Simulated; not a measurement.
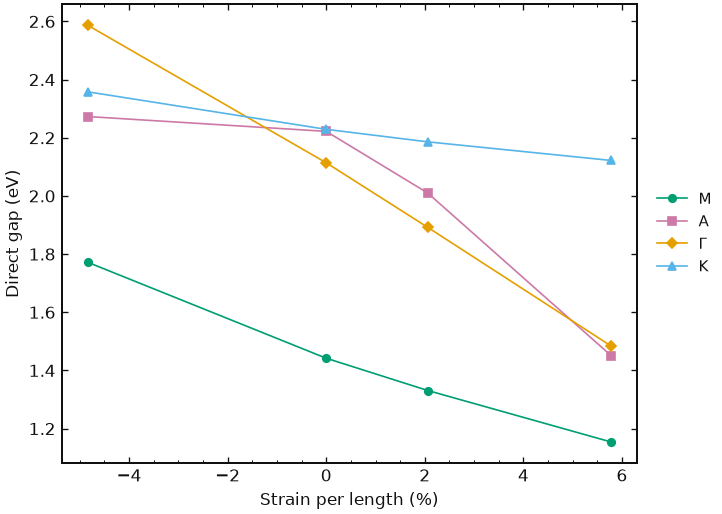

Direct gap at each named k point. The names follow the standardised cell of this lattice; in reduced coordinates of the cell that was run, M is (0.5, 0, 0), A is (0, 0, 0.5) and K is (0.333, 0.333, 0).

System: BaAlSiH, space group P3m1, 4 atoms in the cell, relaxed with r2SCAN; unstrained, a = 4.319 Å, c = 5.253 Å (hexagonal axes). All lengths are scaled by the strain listed, and the atoms are relaxed again with r2SCAN. Points keep the names and reduced coordinates of the unstrained primitive cell. r2SCAN, built-in PAW set, no spin polarisation, no spin-orbit coupling, 12×12×6 k mesh, 500 eV cutoff, fixed occupations.

How does each gap move from −4.84 % to +5.78 %?

M falls by 0.62 eV, A falls by 0.82 eV, Γ falls by 1.11 eV and K falls by 0.24 eV.

How fast do these gaps move with strain?

Straight lines through the points have slopes of −58 at M, −104 at Γ and −22 at K (meV for each 1 % of strain). The points bend away from straight lines by up to 0.03 eV, so these are means over the range. No slope is given for A, where the curve bends too much.

The values:
| strain | M (eV) | A (eV) | Γ (eV) | K (eV) |
| --- | --- | --- | --- | --- |
| −4.84 % | 1.77 | 2.27 | 2.59 | 2.36 |
| 0 % | 1.44 | 2.22 | 2.11 | 2.23 |
| +2.06 % | 1.33 | 2.01 | 1.89 | 2.19 |
| +5.78 % | 1.15 | 1.45 | 1.48 | 2.12 |

The smallest gap over all k points computed is 1.03, 0.97, 0.94 and 0.89 eV in turn; it lies up to 0.74 eV under the lowest value plotted. The PAW data sets were made with another functional. LDA, GGA and most meta-GGA functionals understate gaps. The cell comes from a database of computed structures, and whether it is the stable form of this composition wasn't checked.

Cost: 4 timed runs behind this (r2SCAN single point; inputs of 4 atoms) needed 17 to 21 s of wall time each, on 4 threads of Arm Neoverse N1. Launch command of the longest: `dft run input.yaml --threads 4 --pin off --max-ram 4608MiB --backend cpu --events-out ev --progress --plain --runs-dir out`. The hosts were shared, so the times are rough. The program was a development build.
